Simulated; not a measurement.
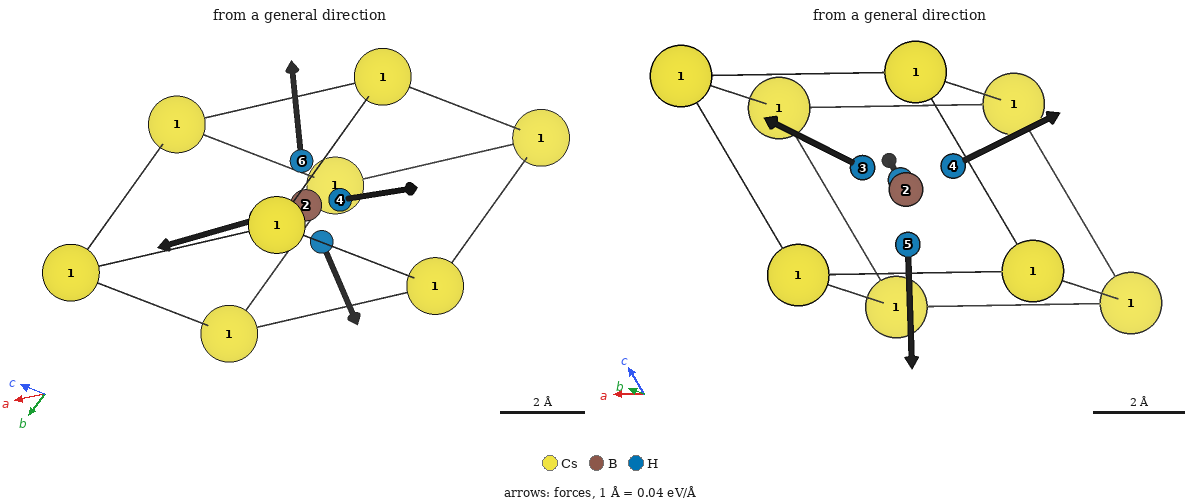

An orthographic spheres-only view of the structure, from two general directions. The frame is the simulation cell; atoms at its boundary are shown with their periodic copies. The arrows are the computed forces on the atoms.

System: CsBH₄. Computational set-up: DFT, PBE with spin-orbit coupling, plane waves, PAW, 420 eV cutoff, a 6×6×6 sampling of the Brillouin zone, no moments seeded, so the run stays non-magnetic, spinor wavefunctions.

### Is this an equilibrium geometry?

No. The atoms still feel forces of up to about 0.1 eV/Å, above a usual threshold of 0.01 to 0.03 eV/Å.

### Name the atom under the greatest force.

All H atoms, about 0.1 eV/Å.

It goes back to a structure listed in the Materials Project. Earlier steps of the study, as a rule a relaxation of our own, may have changed the cell and positions, so they can lie some per cent off the listed ones. It was run through an electronic-structure code as a DFT input.

Cost: the run behind this (6 atoms in its input) took 6.1 s on 4 threads of Arm Neoverse V1, with a peak memory of 0.62 GiB. The host was shared, so the time is rough. The program was a development build.
